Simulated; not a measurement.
Consider Nb.

Input

```
crystal:
  lattice:
    - [-1.66395, 1.726348125, 1.726348125]
    - [1.66395, -1.601551875, 1.601551875]
    - [1.66395, 1.601551875, -1.601551875]
  atoms:
    - { symbol: Nb, position: [0.0, 0.0, 0.0] }
basis:
  ecutwfc: 420
kpoints:
  mp_grid: { grid: [20, 20, 20] }
hamiltonian:
  xc: pbe
scf:
  occupations: { method: gaussian, width: 0.15 }
output:
  forces: true
  stress: true
  eigenvalues: true
  write_density: true
  write_potential: true
  elf: true
  volumetric_format: npy
```

Launched as:

```sh
dft run input.yaml --threads 1 --pin off --max-ram 2560MiB --backend cpu --events-out ev --progress --plain --runs-dir out
```

Below, planes, directions and counts refer to the conventional cell (a = 3.33 Å, b = 4.53 Å, c = 4.88 Å, α = 90.00°, β = 90.00°, γ = 90.00°).

Space group Fmmm; changed on purpose from its base cell (strain +0.0750 x Voigt [0, 0, 0, 1, 0, 0], atoms carried along); computed pressure about −2 GPa in this cell; computed without spin polarisation.

Theory: DFT PBE, scalar-relativistic, plane waves, PAW.

What can the converged valence pseudo-density and electron localisation function tell about the bonding?

Answer. Nb–Nb (2.81 Å): the density is about 0.32 e/Å³ at the midpoint; the ELF is about 0.25 at the midpoint; no shared electron pair shows on this line.

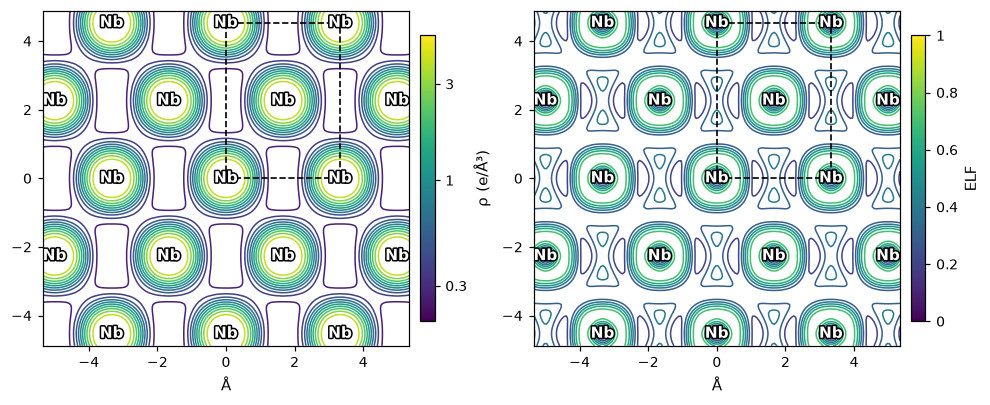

Computed valence pseudo-density and electron localisation function on the (001) plane of the conventional cell, in this order. 

The density is the valence pseudo-density of a PAW calculation; it isn't the true density close to the nuclei.

Run time: the PBE single point behind this took 17 s of wall time on one thread of Arm Neoverse V1, with a peak memory of 0.48 GiB. The host was shared, and the program was a development build.
